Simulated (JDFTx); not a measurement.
Geometry relaxation of TiRh (part 2 of 2)

TiRh (2 atoms in the cell); Kohn-Sham DFT of a periodic cell, SCAN, SG15-PBE-1.2, no spin polarisation (JDFTx 1.7.0 (patched build)); cutoff 1088.45 eV, 3×3×3 k-mesh, fermi-dirac of 0.05 eV. The structure derives from a Materials Project entry. The settings are looser than a standard set-up, so the numbers are not reference values.

Geometry of the input (Å; fractional positions):
```
3.1152  0.0000  0.0000
0.0000  3.1152  0.0000
0.0000  0.0000  3.1152
Rh 0.0000  0.0000  0.0000
Ti 0.5000  0.5000  0.5000
```

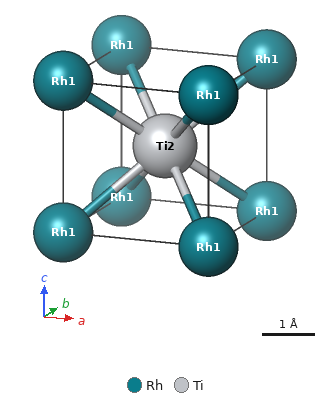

The geometry at step 3 of the log (ball-and-stick view of the cell of the calculation, seen slightly off an axis; atoms are numbered from 1 in the order of the input).

**Output, continued**
```
-------- Electronic minimization -----------
Will mix electronic and kinetic density at each iteration.
	FillingsUpdate:  mu: +0.709583452  nElectrons: 29.000000
	FillingsUpdate:  mu: +0.772098848  nElectrons: 29.000000
SCF: Cycle:  0   F: -166.175706529094271   dF: +5.913e-02   |Residual|: 1.140e+00   |deigs|: 2.484e-03
	FillingsUpdate:  mu: +0.756390389  nElectrons: 29.000000
SCF: Cycle:  1   F: -166.179335510437511   dF: -3.629e-03   |Residual|: 7.440e-01   |deigs|: 5.797e-02
	FillingsUpdate:  mu: +0.751649499  nElectrons: 29.000000
SCF: Cycle:  2   F: -166.274786993521133   dF: -9.545e-02   |Residual|: 2.883e-01   |deigs|: 3.534e-02
	FillingsUpdate:  mu: +0.749176962  nElectrons: 29.000000
SCF: Cycle:  3   F: -166.284270987249840   dF: -9.484e-03   |Residual|: 3.022e-02   |deigs|: 8.660e-03
	FillingsUpdate:  mu: +0.749530653  nElectrons: 29.000000
SCF: Cycle:  4   F: -166.284094018391784   dF: +1.770e-04   |Residual|: 3.867e-02   |deigs|: 8.101e-04
	FillingsUpdate:  mu: +0.749975679  nElectrons: 29.000000
SCF: Cycle:  5   F: -166.284282224828530   dF: -1.882e-04   |Residual|: 6.192e-03   |deigs|: 1.297e-03
	FillingsUpdate:  mu: +0.749808882  nElectrons: 29.000000
SCF: Cycle:  6   F: -166.284279032797428   dF: +3.192e-06   |Residual|: 7.983e-03   |deigs|: 4.887e-04
	FillingsUpdate:  mu: +0.749870202  nElectrons: 29.000000
SCF: Cycle:  7   F: -166.284294183315836   dF: -1.515e-05   |Residual|: 6.581e-04   |deigs|: 2.851e-04
	FillingsUpdate:  mu: +0.749846510  nElectrons: 29.000000
SCF: Cycle:  8   F: -166.284294261095937   dF: -7.778e-08   |Residual|: 5.884e-04   |deigs|: 2.543e-05
	FillingsUpdate:  mu: +0.749849264  nElectrons: 29.000000
SCF: Cycle:  9   F: -166.284294335596059   dF: -7.450e-08   |Residual|: 8.824e-05   |deigs|: 1.930e-05
	FillingsUpdate:  mu: +0.749846340  nElectrons: 29.000000
SCF: Cycle: 10   F: -166.284294339999377   dF: -4.403e-09   |Residual|: 6.121e-05   |deigs|: 2.574e-06
	FillingsUpdate:  mu: +0.749846023  nElectrons: 29.000000
SCF: Cycle: 11   F: -166.284294341501607   dF: -1.502e-09   |Residual|: 5.252e-05   |deigs|: 3.749e-07
	FillingsUpdate:  mu: +0.749845197  nElectrons: 29.000000
SCF: Cycle: 12   F: -166.284294342317509   dF: -8.159e-10   |Residual|: 2.813e-05   |deigs|: 1.573e-06
	FillingsUpdate:  mu: +0.749844610  nElectrons: 29.000000
SCF: Cycle: 13   F: -166.284294342462431   dF: -1.449e-10   |Residual|: 9.383e-06   |deigs|: 7.002e-07
SCF: Converged (|Delta E|<1.000000e-09 for 2 iters).

Setting wave functions to eigenvectors of Hamiltonian
# Lattice vectors:
R =
[      5.78633            0            0  ]
[            0      5.78633            0  ]
[            0            0      5.78633  ]
unit cell volume = 193.735

# Strain tensor in Cartesian coordinates:
[   -0.0170809            0            0  ]
[            0   -0.0170809            0  ]
[            0            0   -0.0170809  ]

# Stress tensor in Cartesian coordinates [Eh/a0^3]:
[ -1.70625e-05            0            0  ]
[            0 -1.70625e-05            0  ]
[            0            0 -1.70625e-05  ]

# Ionic positions in cartesian coordinates:
ion Rh  -0.000000000024573  -0.000000000024573  -0.000000000024573 1
ion Ti   2.893162686962859   2.893162686962859   2.893162686962859 1

# Forces in Cartesian coordinates:
force Rh  -0.000000000000000  -0.000000000000000  -0.000000000000000 1
force Ti   0.000000000000000   0.000000000000000   0.000000000000000 1

# Energy components:
   Eewald =     -134.4324406110823134
       EH =       29.0884331526808779
     Eloc =      -94.0353781646839906
      Enl =       -5.2113218390611920
      Exc =      -18.1496045808931470
       KE =       56.4581247428059498
-------------------------------------
     Etot =     -166.2821873002338009
       TS =        0.0021070422286414
-------------------------------------
        F =     -166.2842943424624309

LatticeMinimize: Iter:   2  F: -166.284294342462431  |grad|_K:  9.726e-04  alpha:  1.000e+00  linmin:  1.000e+00

-------- Electronic minimization -----------
Will mix electronic and kinetic density at each iteration.
	FillingsUpdate:  mu: +0.749844610  nElectrons: 29.000000
	FillingsUpdate:  mu: +0.746636869  nElectrons: 29.000000
SCF: Cycle:  0   F: -166.284006606341279   dF: +1.779e-04   |Residual|: 5.661e-02   |deigs|: 5.712e-06
	FillingsUpdate:  mu: +0.747424352  nElectrons: 29.000000
SCF: Cycle:  1   F: -166.283741976124844   dF: +2.646e-04   |Residual|: 5.127e-02   |deigs|: 2.987e-03
	FillingsUpdate:  mu: +0.747801438  nElectrons: 29.000000
SCF: Cycle:  2   F: -166.284253134990905   dF: -5.112e-04   |Residual|: 1.718e-02   |deigs|: 2.018e-03
	FillingsUpdate:  mu: +0.747912612  nElectrons: 29.000000
SCF: Cycle:  3   F: -166.284297157253775   dF: -4.402e-05   |Residual|: 3.007e-03   |deigs|: 4.866e-04
	FillingsUpdate:  mu: +0.747895494  nElectrons: 29.000000
SCF: Cycle:  4   F: -166.284297688528284   dF: -5.313e-07   |Residual|: 1.552e-03   |deigs|: 3.247e-05
	FillingsUpdate:  mu: +0.747872805  nElectrons: 29.000000
SCF: Cycle:  5   F: -166.284297988595512   dF: -3.001e-07   |Residual|: 5.616e-04   |deigs|: 3.754e-05
	FillingsUpdate:  mu: +0.747854460  nElectrons: 29.000000
SCF: Cycle:  6   F: -166.284298017429734   dF: -2.883e-08   |Residual|: 2.670e-04   |deigs|: 2.790e-05
	FillingsUpdate:  mu: +0.747858915  nElectrons: 29.000000
SCF: Cycle:  7   F: -166.284298026758819   dF: -9.329e-09   |Residual|: 4.004e-05   |deigs|: 8.321e-06
	FillingsUpdate:  mu: +0.747861038  nElectrons: 29.000000
SCF: Cycle:  8   F: -166.284298027610674   dF: -8.519e-10   |Residual|: 2.752e-05   |deigs|: 2.637e-06
	FillingsUpdate:  mu: +0.747860203  nElectrons: 29.000000
SCF: Cycle:  9   F: -166.284298027806585   dF: -1.959e-10   |Residual|: 6.343e-06   |deigs|: 1.460e-06
SCF: Converged (|Delta E|<1.000000e-09 for 2 iters).

Setting wave functions to eigenvectors of Hamiltonian
# Lattice vectors:
R =
[      5.79059            0            0  ]
[            0      5.79059            0  ]
[            0            0      5.79059  ]
unit cell volume = 194.164

# Strain tensor in Cartesian coordinates:
[   -0.0163569            0            0  ]
[            0   -0.0163569            0  ]
[            0            0   -0.0163569  ]

# Stress tensor in Cartesian coordinates [Eh/a0^3]:
[ -1.70855e-07            0            0  ]
[            0 -1.70855e-07            0  ]
[            0            0 -1.70855e-07  ]

# Ionic positions in cartesian coordinates:
ion Rh  -0.000000000024591  -0.000000000024591  -0.000000000024591 1
ion Ti   2.895293655878018   2.895293655878018   2.895293655878018 1

# Forces in Cartesian coordinates:
force Rh   0.000000000000000   0.000000000000000   0.000000000000000 1
force Ti  -0.000000000000000  -0.000000000000000  -0.000000000000000 1

# Energy components:
   Eewald =     -134.3334968125643911
       EH =       29.1353951025509410
     Eloc =      -94.1778462762584638
      Enl =       -5.2116176838659918
      Exc =      -18.1474140882894339
       KE =       56.4527916163570183
-------------------------------------
     Etot =     -166.2821881420703107
       TS =        0.0021098857362786
-------------------------------------
        F =     -166.2842980278065852

LatticeMinimize: Iter:   3  F: -166.284298027806585  |grad|_K:  9.760e-06  alpha:  1.000e+00  linmin: -1.000e+00

-------- Electronic minimization -----------
Will mix electronic and kinetic density at each iteration.
	FillingsUpdate:  mu: +0.747860203  nElectrons: 29.000000
	FillingsUpdate:  mu: +0.747830617  nElectrons: 29.000000
SCF: Cycle:  0   F: -166.284298007523091   dF: +1.066e-08   |Residual|: 3.655e-04   |deigs|: 3.505e-10
	FillingsUpdate:  mu: +0.747833911  nElectrons: 29.000000
SCF: Cycle:  1   F: -166.284297996575674   dF: +1.095e-08   |Residual|: 4.119e-04   |deigs|: 2.316e-05
	FillingsUpdate:  mu: +0.747837631  nElectrons: 29.000000
[... 3 further cycles ...]
SCF: Cycle:  5   F: -166.284298028094952   dF: -8.524e-11   |Residual|: 2.671e-05   |deigs|: 1.209e-06
	FillingsUpdate:  mu: +0.747841612  nElectrons: 29.000000
SCF: Cycle:  6   F: -166.284298028155177   dF: -6.023e-11   |Residual|: 5.901e-06   |deigs|: 7.900e-07
SCF: Converged (|Delta E|<1.000000e-09 for 2 iters).

Setting wave functions to eigenvectors of Hamiltonian
# Lattice vectors:
R =
[      5.79063            0            0  ]
[            0      5.79063            0  ]
[            0            0      5.79063  ]
unit cell volume = 194.168

# Strain tensor in Cartesian coordinates:
[   -0.0163501            0            0  ]
[            0   -0.0163501            0  ]
[            0            0   -0.0163501  ]

# Stress tensor in Cartesian coordinates [Eh/a0^3]:
[  6.29069e-08            0            0  ]
[            0  6.29069e-08            0  ]
[            0            0  6.29069e-08  ]

# Ionic positions in cartesian coordinates:
ion Rh  -0.000000000024591  -0.000000000024591  -0.000000000024591 1
ion Ti   2.895313657851630   2.895313657851630   2.895313657851630 1

# Forces in Cartesian coordinates:
force Rh  -0.000000000000000  -0.000000000000000  -0.000000000000000 1
force Ti   0.000000000000000   0.000000000000000   0.000000000000000 1

# Energy components:
   Eewald =     -134.3325687835576048
       EH =       29.1358413480599268
     Eloc =      -94.1791839964487991
      Enl =       -5.2116178838654115
      Exc =      -18.1473940336150363
       KE =       56.4527352531803359
-------------------------------------
     Etot =     -166.2821880962465571
       TS =        0.0021099319086201
-------------------------------------
        F =     -166.2842980281551775

LatticeMinimize: Iter:   4  F: -166.284298028155177  |grad|_K:  3.594e-06  alpha:  1.000e+00  linmin:  1.000e+00

-------- Electronic minimization -----------
Will mix electronic and kinetic density at each iteration.
	FillingsUpdate:  mu: +0.747841612  nElectrons: 29.000000
	FillingsUpdate:  mu: +0.747849165  nElectrons: 29.000000
SCF: Cycle:  0   F: -166.284298026175748   dF: +1.324e-09   |Residual|: 7.822e-05   |deigs|: 0.000e+00
	FillingsUpdate:  mu: +0.747849496  nElectrons: 29.000000
SCF: Cycle:  1   F: -166.284298025751042   dF: +4.247e-10   |Residual|: 1.278e-04   |deigs|: 6.277e-06
	FillingsUpdate:  mu: +0.747848366  nElectrons: 29.000000
[... 2 further cycles ...]
SCF: Cycle:  4   F: -166.284298028068520   dF: -5.342e-10   |Residual|: 4.240e-05   |deigs|: 5.017e-06
	FillingsUpdate:  mu: +0.747846992  nElectrons: 29.000000
SCF: Cycle:  5   F: -166.284298028127864   dF: -5.934e-11   |Residual|: 3.072e-05   |deigs|: 2.560e-07
SCF: Converged (|Delta E|<1.000000e-09 for 2 iters).

Setting wave functions to eigenvectors of Hamiltonian
LatticeMinimize: 	Wolfe criterion not satisfied: alpha: 1  (E-E0)/|gdotd0|: 0.42631  gdotd/gdotd0: -2.80426 (taking cubic step)

-------- Electronic minimization -----------
Will mix electronic and kinetic density at each iteration.
	FillingsUpdate:  mu: +0.747846992  nElectrons: 29.000000
	FillingsUpdate:  mu: +0.747841478  nElectrons: 29.000000
SCF: Cycle:  0   F: -166.284298026522833   dF: +1.267e-09   |Residual|: 7.481e-05   |deigs|: 0.000e+00
	FillingsUpdate:  mu: +0.747841136  nElectrons: 29.000000
SCF: Cycle:  1   F: -166.284298025951415   dF: +5.714e-10   |Residual|: 1.155e-04   |deigs|: 6.009e-06
	FillingsUpdate:  mu: +0.747842193  nElectrons: 29.000000
[... 2 further cycles ...]
SCF: Cycle:  4   F: -166.284298028117632   dF: -3.927e-10   |Residual|: 3.110e-05   |deigs|: 4.491e-06
	FillingsUpdate:  mu: +0.747843443  nElectrons: 29.000000
SCF: Cycle:  5   F: -166.284298028141961   dF: -2.433e-11   |Residual|: 2.285e-05   |deigs|: 1.488e-07
SCF: Converged (|Delta E|<1.000000e-09 for 2 iters).

Setting wave functions to eigenvectors of Hamiltonian
LatticeMinimize: 	Wolfe criterion not satisfied: alpha: 0.448485  (E-E0)/|gdotd0|: 0.206279  gdotd/gdotd0: 1.91249 (taking cubic step)

-------- Electronic minimization -----------
Will mix electronic and kinetic density at each iteration.
	FillingsUpdate:  mu: +0.747843443  nElectrons: 29.000000
	FillingsUpdate:  mu: +0.747841439  nElectrons: 29.000000
SCF: Cycle:  0   F: -166.284298028070481   dF: +4.999e-11   |Residual|: 1.444e-05   |deigs|: 0.000e+00
	FillingsUpdate:  mu: +0.747841661  nElectrons: 29.000000
SCF: Cycle:  1   F: -166.284298028070396   dF: +8.527e-14   |Residual|: 3.036e-05   |deigs|: 1.150e-06
	FillingsUpdate:  mu: +0.747841708  nElectrons: 29.000000
[... 2 further cycles ...]
SCF: Cycle:  4   F: -166.284298028164329   dF: -4.206e-12   |Residual|: 9.688e-06   |deigs|: 7.731e-07
	FillingsUpdate:  mu: +0.747841897  nElectrons: 29.000000
SCF: Cycle:  5   F: -166.284298028172088   dF: -7.759e-12   |Residual|: 7.508e-06   |deigs|: 7.578e-08
SCF: Converged (|Delta E|<1.000000e-09 for 2 iters).

Setting wave functions to eigenvectors of Hamiltonian
# Lattice vectors:
R =
[      5.79063            0            0  ]
[            0      5.79063            0  ]
[            0            0      5.79063  ]
unit cell volume = 194.168

# Strain tensor in Cartesian coordinates:
[   -0.0163502            0            0  ]
[            0   -0.0163502            0  ]
[            0            0   -0.0163502  ]

# Stress tensor in Cartesian coordinates [Eh/a0^3]:
[  2.78192e-08            0            0  ]
[            0  2.78192e-08            0  ]
[            0            0  2.78192e-08  ]

# Ionic positions in cartesian coordinates:
ion Rh  -0.000000000024591  -0.000000000024591  -0.000000000024591 1
ion Ti   2.895313415175434   2.895313415175434   2.895313415175434 1

# Forces in Cartesian coordinates:
force Rh  -0.000000000000000  -0.000000000000000  -0.000000000000000 1
force Ti   0.000000000000000   0.000000000000000  -0.000000000000000 1

# Energy components:
   Eewald =     -134.3325800428970354
       EH =       29.1358408177864270
     Eloc =      -94.1791796495611777
      Enl =       -5.2116223618734310
      Exc =      -18.1473954712339669
       KE =       56.4527486070651960
-------------------------------------
     Etot =     -166.2821881007139950
       TS =        0.0021099274580973
-------------------------------------
        F =     -166.2842980281720884

LatticeMinimize: Iter:   5  F: -166.284298028172088  |grad|_K:  1.589e-06  alpha:  4.794e-02  linmin: -1.000e+00
LatticeMinimize: Converged (|Delta F|<1.000000e-06 for 2 iters).

Dumping 'run.eigStats' ...
	eMin: -2.281311 at state 0 ( [ +0.000000 +0.000000 +0.000000 ] spin 0 )
	HOMO: +0.718324 at state 1 ( [ +0.000000 +0.000000 +0.333333 ] spin 0 )
	mu  : +0.747842
	LUMO: +0.748677 at state 2 ( [ +0.000000 +0.333333 +0.333333 ] spin 0 )
	eMax: +1.240109 at state 1 ( [ +0.000000 +0.000000 +0.333333 ] spin 0 )
	HOMO-LUMO gap: +0.030354
	Optical gap  : +0.051420 at state 1 ( [ +0.000000 +0.000000 +0.333333 ] spin 0 )
Done!
```

**Trajectory as extended XYZ (Å, eV, eV/Å), 6 frames, from step=0 to step=5**
```
2
Lattice="3.1152 0.0000 0.0000 0.0000 3.1152 0.0000 0.0000 0.0000 3.1152" Properties=species:S:1:pos:R:3:forces:R:3 step=0 energy=-4524.77892
Rh    0.0000    0.0000    0.0000    0.0000   0.0000   0.0000
Ti    1.5576    1.5576    1.5576    0.0000   0.0000   0.0000
2
Lattice="3.1090 0.0000 0.0000 0.0000 3.1090 0.0000 0.0000 0.0000 3.1090" Properties=species:S:1:pos:R:3:forces:R:3 step=1 energy=-4524.78945
Rh    0.0000    0.0000    0.0000    0.0000   0.0000   0.0000
Ti    1.5545    1.5545    1.5545    0.0000   0.0000   0.0000
2
Lattice="3.0620 0.0000 0.0000 0.0000 3.0620 0.0000 0.0000 0.0000 3.0620" Properties=species:S:1:pos:R:3:forces:R:3 step=2 energy=-4524.82616
Rh    0.0000    0.0000    0.0000    0.0000   0.0000   0.0000
Ti    1.5310    1.5310    1.5310    0.0000   0.0000   0.0000
2
Lattice="3.0642 0.0000 0.0000 0.0000 3.0642 0.0000 0.0000 0.0000 3.0642" Properties=species:S:1:pos:R:3:forces:R:3 step=3 energy=-4524.82626
Rh    0.0000    0.0000    0.0000    0.0000   0.0000   0.0000
Ti    1.5321    1.5321    1.5321    0.0000   0.0000   0.0000
2
Lattice="3.0643 0.0000 0.0000 0.0000 3.0643 0.0000 0.0000 0.0000 3.0643" Properties=species:S:1:pos:R:3:forces:R:3 step=4 energy=-4524.82626
Rh    0.0000    0.0000    0.0000    0.0000   0.0000   0.0000
Ti    1.5321    1.5321    1.5321    0.0000   0.0000   0.0000
2
Lattice="3.0643 0.0000 0.0000 0.0000 3.0643 0.0000 0.0000 0.0000 3.0643" Properties=species:S:1:pos:R:3:forces:R:3 step=5 energy=-4524.82626
Rh    0.0000    0.0000    0.0000    0.0000   0.0000   0.0000
Ti    1.5321    1.5321    1.5321    0.0000   0.0000   0.0000
```

**Results in brief**

| quantity | value |
| --- | --- |
| outcome | converged |
| space group (tolerance 0.01 Å) | Pm-3m (221) |
| electrons treated | 29 |
| free energy | −4524.8263 eV |
| Fermi energy | 20.350 eV |
| gap on the k-point mesh | none (metallic) |
| pressure | 0.00 GPa |
| final volume | 28.77 Å³ |
| largest force (length of the vector) at the end | under 0.001 eV/Å |
| final cell | a = 3.064 Å, b = 3.064 Å, c = 3.064 Å, α = 90.00°, β = 90.00°, γ = 90.00° |
| hardware | 1 thread of Intel Xeon @ 2.50GHz (Skylake/Cascade Lake), 189 GiB of memory available, shared host |

**Remarks**

Settings noted for this run: functional set to SCAN. The settings depart from the standard set-up of this series, which can bear on the numbers. Points of doubt noted for this run: coarse mesh; metagga forces on grid.
